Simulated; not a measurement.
# Calculations on ScAl

Part 1: Relaxation

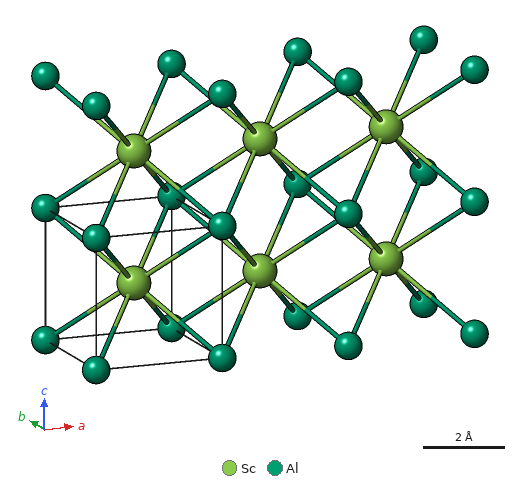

A crystal of ScAl (set up in Pm-3m), before the relaxation. Style: ball-and-stick. Shown: the cell of the calculation, repeated 3 × 1 × 2 with one cell outlined, slightly off an axis.

These are results of DFT PBEsol, scalar-relativistic, plane waves, PAW, not measurements.

Input file:
```yaml
crystal:
  lattice:
    - [3.37034897, 0.0, 0.0]
    - [0.0, 3.37034897, 0.0]
    - [0.0, 0.0, 3.37034897]
  atoms:
    - { symbol: Sc, position: [0.5, 0.5, 0.5] }
    - { symbol: Al, position: [0.0, 0.0, 0.0] }
basis:
  ecutwfc: 420
kpoints:
  mp_grid: { grid: [12, 12, 12] }
hamiltonian:
  xc: pbesol
scf:
  occupations: { method: gaussian, width: 0.1 }
output:
  forces: true
  stress: true
  eigenvalues: true
  write_density: true
  write_potential: true
  elf: true
  volumetric_format: npy
relax:
  adjacent_minimum: "off"
  f_tol: 0.005
  max_steps: 80
  cell: { stress_tol: 0.05 }
```

Launched with:
```bash
dft run input.yaml --threads 2 --pin off --max-ram 5120MiB --backend cpu --events-out ev --progress --plain --runs-dir out
```

Where does the relaxation end?

The energy falls by 5.1 meV per cell of the calculation in 3 accepted moves (4 points after the start). All forces vanish by symmetry, so only the cell relaxes. Pressure: −1.80 GPa at the start and −0.01 GPa at the end. The SCF was repeated once at an unchanged geometry on a basis and grid sized afresh for the cell, which shifted the energy by 0.2 meV per cell of the calculation at most. No atom moves by more than 0.005 Å relative to the cell. The drawn cell changes as follows: a = b = c 3.370 → 3.344 Å (−0.8 %); the volume changes by −2.3 %. Among the contacts that change: Sc1–Sc1 3.370 → 3.344 Å, Sc1–Al2 2.919 → 2.896 Å. The space group stays Pm-3m (No. 221).

Part 2: Relaxation

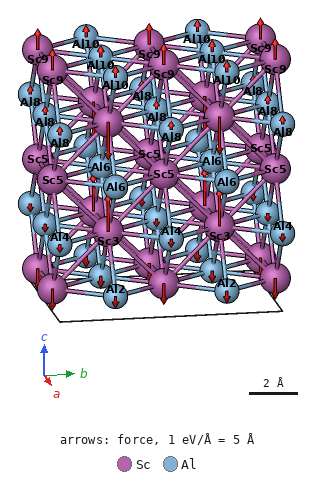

Starting geometry of a slab of composition ScAl (cut from the Pm-3m phase) with the computed forces as red arrows. Style: ball-and-stick. Shown: the 2 × 2 repeat of the cell, outlined in the plane, without the vacuum, slightly off an axis.

Case: (1 1 0) slab, atoms relaxed. The slab is the (1 1 0) face of ScAl.

Computed with an electronic-structure code, DFT PBE, scalar-relativistic, plane waves, PAW. (plane-wave cutoff 420 eV; k-point mesh 10 × 7 × 1; occupations gaussian; smearing width 0.1 eV; no spin polarisation; dipole correction; atoms relaxed in a fixed cell; force threshold 0.02 eV/Å; at most 60 steps)

> What follows when this structure is relaxed?

It isn't relaxed: the largest force vector, on Sc atoms, is 0.34 eV/Å. The final displacements follow the starting forces only in part (cosine between the two patterns 0.70). The largest moves relative to the layer's centre, 0.12 Å, are those of Sc atoms. By element the largest moves are Sc 0.12 Å, Al 0.09 Å. The cell stays as it was. Among the contacts that change: Sc–Sc 3.379 → 3.510 Å, Al–Sc 2.926 → 3.003 Å, Al–Sc 2.926 → 2.877 Å, Sc–Sc 3.379 → 3.336 Å. Bond angles that change, for instance: Sc–Al–Sc 180.0° → 174.1°, Sc–Al–Sc 70.5° → 73.3°, Sc–Al–Sc 109.5° → 111.9°. The energy falls by 47.7 meV per cell of the calculation in 3 geometry steps. The largest force component goes from 0.34 to 0.0045 eV/Å. The run took 6 min on 1 thread of Arm Neoverse N1, with other jobs on the host, peak memory 0.67 GiB.

Part 3: A change

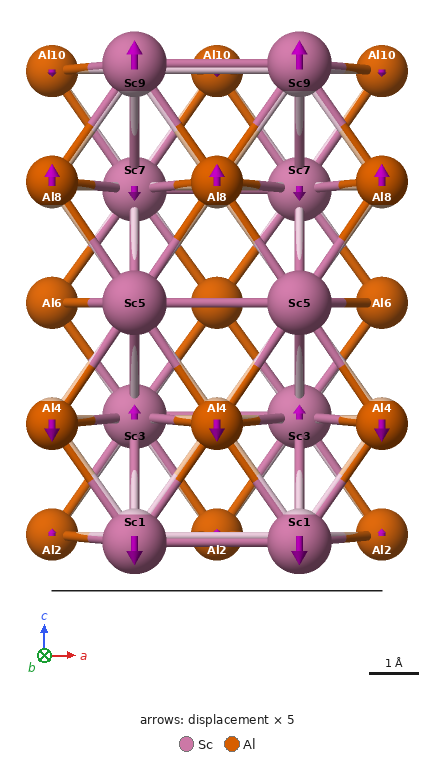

A (1 1 0) slab of ScAl as cut from the relaxed bulk, drawn pale, and a changed version of it, drawn solid. The purple arrows show how the atoms are displaced, magnified 5 times. The picture is a ball-and-stick view of the 2 × 2 repeat of the cell, outlined in the plane, without the vacuum, seen along the b axis.

Level of theory: DFT PBE, scalar-relativistic, plane waves, PAW. Settings: plane-wave cutoff 420 eV; occupations gaussian; smearing width 0.1 eV; no spin polarisation. The k-mesh is chosen for each cell (10×7×14, 10×7×1).

### What was done to the structure, and with what result?

The atoms of the slab are relaxed at the bulk's in-plane cell. The surface energy (mean of the two faces) falls from 1.33 to 1.31 J/m². The top spacing, between the ScAl and ScAl planes, goes from 2.39 to 2.42 Å (+1.2 %), the bottom one (ScAl to ScAl) from 2.39 to 2.42 Å (+1.2 %). The top plane rumples by 0.15 Å. The lattice vectors keep their values. The largest moves relative to the layer's centre, 0.12 Å, are those of Sc1 and Sc9. Sc1 goes along the normal (−c). By element the largest moves are Sc 0.12 Å, Al 0.09 Å. Some distances before and after: Sc–Sc 3.379 → 3.336 to 3.510 Å, Al–Sc 2.926 → 2.877 to 3.003 Å.
